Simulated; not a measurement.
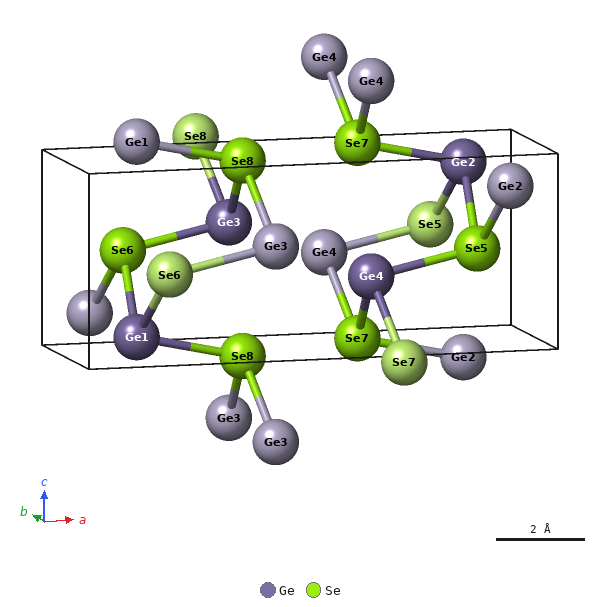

Figure 1. The structure as given in the input (ball-and-stick view of the cell of the calculation, seen slightly off an axis; neighbours outside the cell are drawn fainter; atoms are numbered from 1 in the order of the input). Near neighbours in the crystal (not all of them lie inside the picture): Ge has 3 Se at 2.59 to 2.60 Å; Se has 3 Ge at 2.59 to 2.60 Å.

# Single-point calculation of GeSe

System: GeSe (Pnma, 8 atoms in the cell).
Method: DFT, LDA, plane waves, PAW, no spin polarisation.

The structure derives from a Materials Project entry. Figures and captions count atoms from 1; the log counts them from 0 in places.

## Log
```
Engine: dft, x86_64-unknown-linux-gnu
Pseudopotentials: kind: paw
Pseudopotential: Ge, paw, valence charge 14, recommended cutoff 420 eV (normal), Ge.paw
Pseudopotential: Se, paw, valence charge 16, recommended cutoff 420 eV (normal), Se.paw
Functional definition: SPW92
  exchange = slater_x
  correlation = pw_c
Crystal: 8 atoms, lattice volume = 196.932 Å³
Basis set: ecut = 420 eV, 3839 PW (Γ)
Bands: 72, of which v1, the nominal top of the filled ones, is band 60 counted from 1 (59 counted from 0)
Symmetry: 8 space group operations
Space group: Pnma (ITA 62), of the structure as read, at distance tolerance 5.8e-5 Å
k-points: 90 of 400
Non-local potential: Ge, projectors of the file, l = 0: 2, l = 1: 2, l = 2: 3, l = 3: 1
Non-local potential: Se, projectors of the file, l = 0: 2, l = 1: 2, l = 2: 3, l = 3: 1
PAW form: soft (Blöchl's): semilocal exchange-correlation on the pseudo side does not see the compensation charge
PAW frozen core: Ge, regenerated for the run's functional, and the local potential with it (the file was generated under x = pbe(κ = 0.804, μ = 0.2195149727645171), c = pbe(β = 0.06672455060314922))
PAW frozen core: Se, regenerated for the run's functional, and the local potential with it (the file was generated under x = pbe(κ = 0.804, μ = 0.2195149727645171), c = pbe(β = 0.06672455060314922))
PAW one-centre angular grid: Ge, 590 points (default); XC on 64 Gauss nodes
PAW one-centre angular grid: Se, 590 points (default); XC on 64 Gauss nodes
Initial density: superposition of atomic densities (neutral atoms: chi_scale 0, normalization atom), corrected by the library's trained network
Initial wavefunctions: pseudopotential atomic-orbital guess
Functional: x = slater, c = lda
SCF iter   1: F=—  HF=-38397.359553 eV  |F-HF|=—  |Δ(HF+E_count)|=         —  Δρ=4.26e-3  dr2=2.25e-2  ethr=1.77e-3  ⟨swp⟩=6.1  Hψ=22202  notcnv=0  defer=3
preconditioner: auto → Resta (q_TF=auto, 2.512 Å⁻¹)  ε∞=4.5  [insulator: Δε(μ)=0.826 eV  Ē_g=8.963 eV  σ=0.020 eV  W_gap=1.00  n_scr=56 (ndim 8)  ℏωp=16.7 eV  f_vac=0.006  D(μ)=0.00/eV (n_scr^D=0)  ε∞_Penn≈4.5]
SCF iter   2: F=—  HF=-38397.350375 eV  |F-HF|=—  |Δ(HF+E_count)|=   9.18e-3  Δρ=2.37e-3  dr2=6.41e-3  ethr=1.88e-5  ⟨swp⟩=3.0  Hψ=13431  notcnv=0  defer=515
SCF iter   3: F=—  HF=-38397.348657 eV  |F-HF|=—  |Δ(HF+E_count)|=   1.72e-3  Δρ=4.89e-4  dr2=3.58e-4  ethr=5.34e-6  ⟨swp⟩=2.0  Hψ=7904  notcnv=0  defer=245
automatic band count: iteration 3 solves 69 bands in place of 72: the levels show a gap, and the empty bands left out lie too high to hold charge; the band table lists the bands solved (type scf.n_extra_bands for more)
SCF iter   4: F=—  HF=-38397.348520 eV  |F-HF|=—  |Δ(HF+E_count)|=   1.37e-4  Δρ=1.06e-4  dr2=1.82e-5  ethr=2.99e-7  ⟨swp⟩=2.0  Hψ=11363  notcnv=0  defer=245
SCF iter   5: F=—  HF=-38397.348517 eV  |F-HF|=—  |Δ(HF+E_count)|=   3.20e-6  Δρ=2.01e-5  dr2=9.87e-7  ethr=1.52e-8  ⟨swp⟩=2.0  Hψ=11363  notcnv=0  defer=245
SCF iter   6: F=—  HF=-38397.348517 eV  |F-HF|=—  |Δ(HF+E_count)|=   4.18e-8  Δρ=9.33e-6  dr2=2.07e-7  ethr=8.33e-11  ⟨swp⟩=7.8  Hψ=26316  notcnv=0
SCF iter   7: F=-38397.348516 eV  HF=-38397.348516 eV  |F-HF|=3.28e-8  |Δ(HF+E_count)|=   4.31e-8  Δρ=3.60e-6  dr2=3.19e-8  ethr=8.33e-11  ⟨swp⟩=4.0  Hψ=21936  notcnv=0
SCF 1 converged in 7 iterations: F = -38397.348516 eV  dr2 = 3.19e-8
  greatest PAW one-centre occupation: 1.000 electrons in one spin orbital (limit 2), on the Se atom at site 7 (counted from 0), in its partial waves of l = 2
SCF converged after 7 iterations
Free energy (F): -38397.348516 eV
Harris-Foulkes:  -38397.348516 eV  (|F-HF|=3.28e-8)
Internal energy: -38397.348516 eV  (E = F + TS)
E sigma→0 (E₀):  -38397.348516 eV
Fermi energy:    7.714499 eV
--- Per-component energies (eV) ---
  E_band       = -2229.024046
  E_kinetic    = 911.293432
  E_local      = -19487.129189  (includes V_loc(G=0)·N_el)
  E_nonlocal   = -688.007678
  E_hartree    = 9031.056487
  E_xc         = -711.643485
  E_vxc        = -649.186693  (∫ρ·V_xc dr)
  E_paw        = -15053.523389  (= ΣΔE_a)
  E_vpaw       = -378.107203  (= ΣTr[D̂ρ^β])
  E_aug_tail   = -0.001340  (compensation charges beyond the density's cutoff)
  E_ewald      = -12415.896108
  E_core_change = 16.502754  (= ΣΔE_core)
  E_smearing   = -0.000000  (= −TS)
  E_closure    = -0.000000  (closes the sum)
  Σ components = -38397.348516   (vs F -38397.348516, Δ=0.00e0)
--- Forces (eV/Å), atoms counted from 1 ---
  atom   1  Ge     0.16572912    -0.00000000     0.13932020
  atom   2  Ge    -0.16572912     0.00000000    -0.13932020
  atom   3  Ge    -0.16572912    -0.00000000     0.13932020
  atom   4  Ge     0.16572912     0.00000000    -0.13932020
  atom   5  Se    -0.11144083    -0.00000000     0.11979480
  atom   6  Se     0.11144083     0.00000000    -0.11979480
  atom   7  Se     0.11144083    -0.00000000     0.11979480
  atom   8  Se    -0.11144083     0.00000000    -0.11979480
  max |Σ_I F_I| component: 1.39e-17 eV/Å
--- Stress (GPa, compression-positive) ---
       -4.270157       0.000000       0.000000
        0.000000      -4.334634      -0.000000
        0.000000      -0.000000      -4.322203
  P = ⅓ Tr σ = -4.3090 GPa (-43.090 kbar)
--- Band table (eV; the first three rows and the last of 90) ---
  k-point 0: bands = ["-40.2961", "-40.2960", "-40.2960", "-40.2959", "-40.2949", "-40.2949", "-40.2946", "-40.2946", "-40.2593", "-40.2591", "-40.2590", "-40.2589", "-40.2557", "-40.2556", "-40.2555", "-40.2554", "-40.2443", "-40.2442", "-40.2439", "-40.2438", "-17.2430", "-17.2416", "-17.2403", "-17.2397", "-17.2389", "-17.2389", "-17.2382", "-17.2380", "-17.2148", "-17.2147", "-17.2097", "-17.2095", "-17.2084", "-17.2060", "-17.2010", "-17.1986", "-17.1949", "-17.1944", "-17.1921", "-17.1916", "-6.8305", "-6.5331", "-5.5631", "-5.1129", "-0.6317", "-0.1514", "1.4633", "1.6932", "2.3008", "3.7650", "3.9587", "4.0484", "4.2797", "4.6408", "5.5049", "5.5934", "6.0455", "6.3377", "6.5974", "7.2242", "8.1360", "9.9131", "9.9148", "9.9405", "10.3025", "10.4732", "10.8472", "11.3480", "12.2717"]
  k-point 1: bands = ["-40.2961", "-40.2960", "-40.2960", "-40.2959", "-40.2949", "-40.2949", "-40.2947", "-40.2946", "-40.2593", "-40.2591", "-40.2590", "-40.2589", "-40.2557", "-40.2556", "-40.2555", "-40.2554", "-40.2443", "-40.2442", "-40.2439", "-40.2438", "-17.2428", "-17.2415", "-17.2404", "-17.2396", "-17.2390", "-17.2390", "-17.2383", "-17.2381", "-17.2145", "-17.2143", "-17.2098", "-17.2096", "-17.2083", "-17.2061", "-17.2009", "-17.1987", "-17.1948", "-17.1943", "-17.1922", "-17.1918", "-6.7660", "-6.4717", "-5.5704", "-5.1434", "-0.8218", "-0.2085", "1.0041", "1.4606", "2.4320", "3.9383", "4.3209", "4.3445", "4.3595", "4.7145", "5.5302", "5.8114", "6.0413", "6.3449", "6.5590", "7.1750", "8.1607", "9.5491", "9.9212", "10.0590", "10.1098", "10.5357", "10.7415", "11.1506", "11.8707"]
  k-point 2: bands = ["-40.2961", "-40.2960", "-40.2960", "-40.2959", "-40.2949", "-40.2948", "-40.2947", "-40.2946", "-40.2593", "-40.2591", "-40.2591", "-40.2589", "-40.2557", "-40.2556", "-40.2555", "-40.2554", "-40.2442", "-40.2442", "-40.2439", "-40.2439", "-17.2423", "-17.2411", "-17.2405", "-17.2396", "-17.2395", "-17.2394", "-17.2386", "-17.2385", "-17.2135", "-17.2133", "-17.2099", "-17.2097", "-17.2081", "-17.2064", "-17.2007", "-17.1990", "-17.1945", "-17.1941", "-17.1925", "-17.1922", "-6.5818", "-6.2960", "-5.6175", "-5.2492", "-1.1349", "-0.3397", "0.1969", "0.9097", "2.7290", "4.3725", "4.5876", "4.9237", "4.9396", "4.9494", "5.5690", "5.8873", "5.9942", "6.3823", "6.9358", "7.0804", "8.4236", "8.7802", "9.3724", "9.8077", "9.9853", "10.2908", "10.7459", "11.0546", "11.3701"]
  k-point 89: bands = ["-40.2961", "-40.2961", "-40.2961", "-40.2961", "-40.2944", "-40.2944", "-40.2944", "-40.2944", "-40.2591", "-40.2591", "-40.2590", "-40.2590", "-40.2557", "-40.2557", "-40.2557", "-40.2557", "-40.2439", "-40.2439", "-40.2439", "-40.2439", "-17.2452", "-17.2452", "-17.2451", "-17.2451", "-17.2335", "-17.2335", "-17.2334", "-17.2334", "-17.2122", "-17.2122", "-17.2116", "-17.2116", "-17.2061", "-17.2061", "-17.2051", "-17.2051", "-17.1909", "-17.1909", "-17.1906", "-17.1906", "-5.2915", "-5.2915", "-5.2849", "-5.2849", "-0.5385", "-0.5385", "-0.4934", "-0.4934", "2.7782", "2.7782", "2.9262", "2.9262", "3.5513", "3.5513", "3.7334", "3.7334", "5.8357", "5.8357", "6.0370", "6.0370", "9.8951", "9.8951", "10.0546", "10.0546", "11.9658", "11.9658", "11.9902", "11.9902", "13.5167"]
```

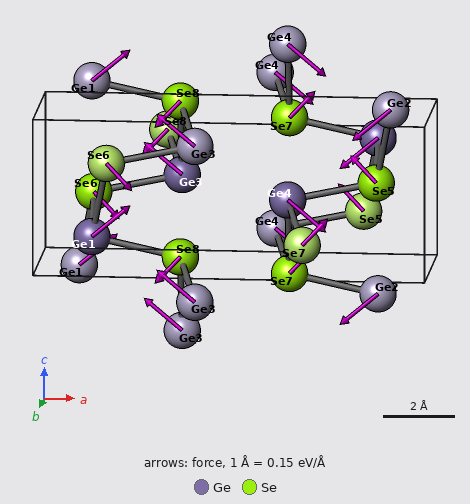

Figure 2. Forces on the atoms as pink arrows (ball-and-stick view of the cell of the calculation, seen at an oblique angle; neighbours outside the cell are drawn fainter; atoms are numbered from 1 in the order of the input). The largest act on all 4 Ge atoms (0.22 eV/Å); all 4 Se atoms (0.16 eV/Å). The geometry is not a stationary point of this energy.

This output came from the following input.

## Input file
```yaml
crystal:
  lattice:
    - [11.1957466183, 0.0, 0.0]
    - [0.0, 3.8794933062, 0.0]
    - [0.0, 0.0, 4.5340728799]
  atoms:
    - { symbol: Ge, position: [0.1266834067, 0.25, 0.1207135] }
    - { symbol: Ge, position: [0.8733165933, 0.75, 0.8792865] }
    - { symbol: Ge, position: [0.3733165933, 0.75, 0.6207135] }
    - { symbol: Ge, position: [0.6266834067, 0.25, 0.3792865] }
    - { symbol: Se, position: [0.8525610138, 0.25, 0.4993031293] }
    - { symbol: Se, position: [0.1474389862, 0.75, 0.5006968707] }
    - { symbol: Se, position: [0.6474389862, 0.75, -0.0006968707] }
    - { symbol: Se, position: [0.3525610138, 0.25, 1.0006968707] }
basis:
  ecutwfc: 420
kpoints:
  mp_grid: { grid: [5, 10, 8] }
hamiltonian:
  xc: lda
scf:
  occupations: { method: gaussian, width: 0.02 }
output:
  forces: true
  eigenvalues: true
  stress: true
```

Launch command:
```bash
dft run input.yaml --threads 1 --pin off --max-ram 2560MiB --backend cpu --events-out ev --progress --plain --runs-dir out
```

## Summary

- outcome: converged
- space group (tolerance 0.01 Å): Pnma (62)
- electrons treated: 120
- free energy: −38397.3485 eV
- Fermi energy: 7.714 eV
- gap on the k-point mesh: 0.84 eV
- pressure: −4.31 GPa
- largest force (length of the vector): 0.217 eV/Å
- hardware: 1 thread of Intel Xeon (Sapphire Rapids), 176 GiB of memory available, shared host
- wall time: 67 s
- peak memory: 1 GiB

## Remarks

Settings chosen away from the usual ones: kpoints.mp_grid.grid set to [5, 10, 8] (from [4, 8, 6]); hamiltonian.xc set to lda (from pbe).
